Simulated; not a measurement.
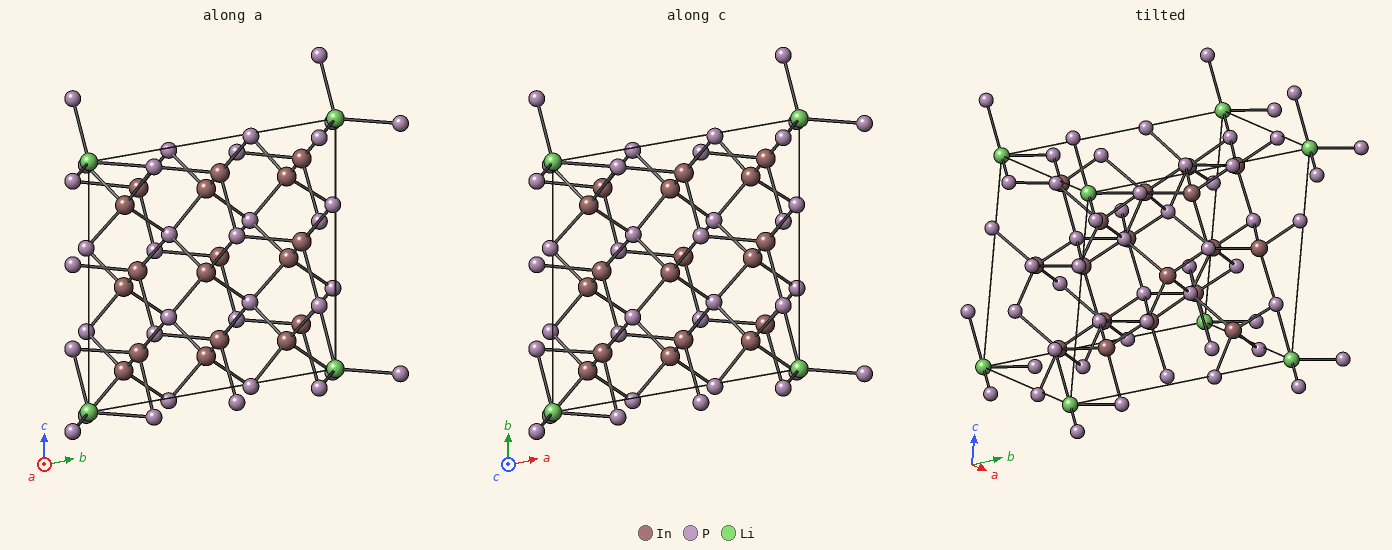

Structure drawing (ball-and-stick), viewed along the a axis, along the c axis and slightly off an axis. The box is the simulation cell; atoms on or close to its faces, edges and corners are drawn wherever they repeat. A few atoms beyond the faces are included.

Characterise what is shown.

Formula: LiIn18P18. In the cell are 1 Li, 18 In, 18 P, which makes 1 formula unit. Each In atom has four P in a tetrahedral arrangement around it. About every Li there are three P in a trigonal pyramidal arrangement. The bonds build a three-dimensional framework.

Origin of the cell: a structure listed in the Materials Project, repeated into a supercell with a point defect put in. The atoms were relaxed in a fixed cell with DFT PBE, scalar-relativistic, plane waves, PAW.

The PBE relaxation behind this (37 atoms in its input) took 9.1 min (wall time) on 4 threads of Arm Neoverse V1, with a peak memory of 3.9 GiB. The host was shared with other jobs. The program was a development build.
